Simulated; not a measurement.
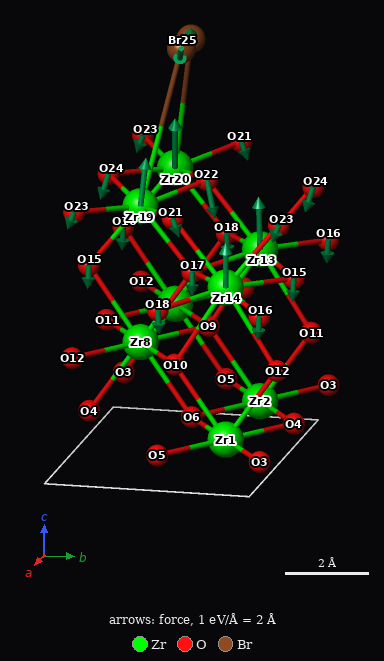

Starting geometry of a slab of composition Zr4BrO8 (cut from the Fm-3m phase) with the computed forces as green arrows. The picture is a ball-and-stick view of the cell of the calculation, outlined in the plane, without the vacuum (origin shifted), seen slightly off an axis.

Case: 1 Br2 a cell, tilted, over a bridge O-Zr site. The slab is the (1 1 0) face of ZrO2 with Br2 on it. 12 atoms are held fixed.

Computed with an electronic-structure code, DFT PBE, scalar-relativistic, plane waves, PAW.

The input:
```yaml
crystal:
  lattice:
    - [7.2348286548, 0.0, 0.0]
    - [0.0, 5.1157964025, 0.0]
    - [0.0, 0.0, 23.8214214911]
  atoms:
    - { symbol: Zr, position: [0.25, 0.5, 0.3358321838] }
    - { symbol: Zr, position: [0.75, 0.5, 0.3358321838] }
    - { symbol: O, position: [0.5, 0.75, 0.3358321838] }
    - { symbol: O, position: [0.0, 0.75, 0.3358321838] }
    - { symbol: O, position: [0.5, 0.25, 0.3358321838] }
    - { symbol: O, position: [0.0, 0.25, 0.3358321838] }
    - { symbol: Zr, position: [0.5, 0.0, 0.4117599434] }
    - { symbol: Zr, position: [0.0, 0.0, 0.4117599434] }
    - { symbol: O, position: [0.75, 0.25, 0.4117599434] }
    - { symbol: O, position: [0.25, 0.25, 0.4117599434] }
    - { symbol: O, position: [0.75, 0.75, 0.4117599434] }
    - { symbol: O, position: [0.25, 0.75, 0.4117599434] }
    - { symbol: Zr, position: [0.75, 0.5, 0.4966531215] }
    - { symbol: Zr, position: [0.25, 0.5, 0.4966531215] }
    - { symbol: O, position: [0.0, 0.7477692216, 0.4894573226] }
    - { symbol: O, position: [0.5, 0.7477692216, 0.4894573226] }
    - { symbol: O, position: [0.0, 0.2522307784, 0.4894573226] }
    - { symbol: O, position: [0.5, 0.2522307784, 0.4894573226] }
    - { symbol: Zr, position: [0.0, 0.0, 0.5555647018] }
    - { symbol: Zr, position: [0.5, 0.0, 0.5555647018] }
    - { symbol: O, position: [0.25, 0.2404829726, 0.566118797] }
    - { symbol: O, position: [0.75, 0.2404829726, 0.566118797] }
    - { symbol: O, position: [0.25, 0.7595170274, 0.566118797] }
    - { symbol: O, position: [0.75, 0.7595170274, 0.566118797] }
    - { symbol: Br, position: [0.9470669388, 0.1813518885, 0.7204043001] }
    - { symbol: Br, position: [0.625, 0.1202414863, 0.7038099923] }
basis:
  ecutwfc: 420
kpoints:
  mp_grid: { grid: [2, 3, 1] }
hamiltonian:
  xc: pbe
scf:
  occupations: { method: gaussian, width: 0.05 }
output:
  forces: true
  eigenvalues: true
  write_density: true
  write_potential: true
  elf: true
  volumetric_format: npy
relax:
  adjacent_minimum: "off"
  f_tol: 0.04
  max_steps: 100
  constraints: [{ sites: [0, 1, 2, 3, 4, 5, 6, 7, 8, 9, 10, 11] }]
efield:
  axis: 3
  dipole_correction: true
  ramp_width: 0.04
```

Run as
```bash
dft run input.yaml --threads 4 --pin off --max-ram 10240MiB --backend cpu --events-out ev --progress --plain --runs-dir out
```

What follows when this structure is relaxed?

It isn't relaxed: the largest force vector, on Zr20, is 0.70 eV/Å. The final displacements have little in common with the starting forces (cosine between the two patterns 0.15). Over 9 accepted moves (10 points after the start) the energy falls by 0.431 eV per cell of the calculation. The largest force component left free by the constraints goes from 0.68 to 0.0054 eV/Å. The line search rejected the trial step at point 9 of the run, counted from 0. The atom that moves furthest is Br25 (1.31 Å at 44° to the normal (−c side)). By element the largest moves are Br 1.31 Å, O 0.06 Å, Zr 0.05 Å. The cell doesn't change. Near-neighbour distances that change, for instance: Zr19–Br25 4.053 → 2.986 Å, Zr20–Br26 3.697 → 2.987 Å, Br25–Br26 2.384 → 2.558 Å, Zr13–O22 2.122 → 2.068 Å. Among the angles between lasting bonds that change: O21–Zr20–O24 166.9° → 170.6°, Zr13–O24–Zr19 105.1° → 108.0°, O16–Zr20–O18 78.7° → 76.3°. The run took 3.8 min on 4 threads of Intel(R) Xeon(R) Platinum 8259CL CPU @ 2.50GHz (Skylake/Cascade Lake) (shared host), peak memory 2.1 GiB.

Limits of the set-up: the k-point mesh may be coarse for a cell with partly filled bands; the periodic images lie only 5.1 Å apart, so the values are limited by the cell's size.
